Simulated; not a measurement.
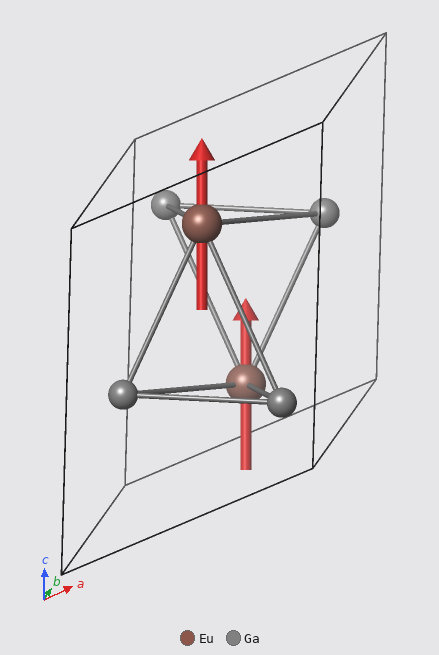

The image is a ball-and-stick drawing of a crystal, viewed slightly off an axis. Atoms at the boundary of the cell (the run's own, in a reduced setting) (the box) are drawn once for each face, edge or corner they touch. Arrows are the site magnetic moments above 0.25 μB; longer means larger, and red and blue are up and down (without spin-orbit coupling the axis itself is arbitrary).

This is the lowest state found for EuGa$_{2}$. All computed values are from the program, DFT, PAW plane waves, PBE. Settings: plane-wave cutoff 420 eV, k-points about 0.31 Å⁻¹ apart, Fermi-Dirac smearing of 0.15 eV, collinear spins.

> Describe the spin arrangement.

Ferromagnetic (within this cell). Site moments: 2 Eu +6.8 μB. The net spin moment of the whole cell is 14.1 μB, including what lies between the atoms and on sites without an arrow.

Note that this is a structure as deposited in the Crystallography Open Database, scaled to 103.6 % of the listed volume, and that it hasn't been relaxed. A calculation with the program used it as input.

Timing: the run behind this (6 atoms in its input) took 63 s (wall time) on one thread (processor not recorded). The program was a development build.
